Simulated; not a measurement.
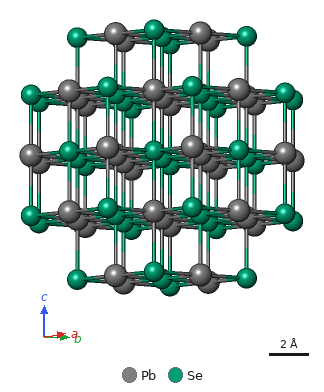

This is the input geometry for a relaxation of crystalline PbSe (set up in I4/mmm). The picture is a ball-and-stick view of the conventional cell (4 times the calculation's cell), seen from a free direction. Lengths and directions refer to the drawn axes.

Case: film's bulk on the substrate's plane, third vector and atoms relaxed.

Level of theory: DFT PBE, scalar-relativistic, plane waves, PAW.

Input
```yaml
crystal:
  lattice:
    - [4.3772217378, 0.0, 0.0]
    - [0.0, 4.3772217378, 0.0]
    - [2.1886108689, 2.1886108689, 3.1255717329]
  atoms:
    - { symbol: Pb, position: [0.0, 0.0, 0.0] }
    - { symbol: Se, position: [0.5, 0.5, 0.0] }
basis:
  ecutwfc: 420
kpoints:
  mp_grid: { grid: [8, 8, 11] }
hamiltonian:
  xc: pbe
scf:
  occupations: { method: gaussian, width: 0.1 }
output:
  forces: true
  stress: true
  eigenvalues: true
relax:
  adjacent_minimum: "off"
  f_tol: 0.01
  max_steps: 50
  cell: { fix: [a, b, gamma], stress_tol: 0.1 }
```

**Where does the relaxation end?**

No atom moves by more than 0.005 Å relative to the cell. The volume changes by −0.5 %, with a = b unchanged at 6.190 Å, c 6.251 → 6.222 Å (−0.5 %). Among the contacts that change: Pb1–Se2 3.126 → 3.111 Å. The space group, which depends on the tolerance, stays I4/mmm (No. 139). After 1 accepted move (2 points after the start) the energy has fallen by 0.2 meV per atom. All forces vanish by symmetry, so only the cell relaxes. Pressure: 0.18 GPa at the start and 0.40 GPa at the end. At 1 point the geometry stayed and the basis and grid were re-selected for the new cell (energy shift of less than 0.05 meV per atom at most each time).

The PBE cell relaxation behind this (2 atoms in its input) took 30 s (wall time) on one thread (processor not recorded). The program was a development build.
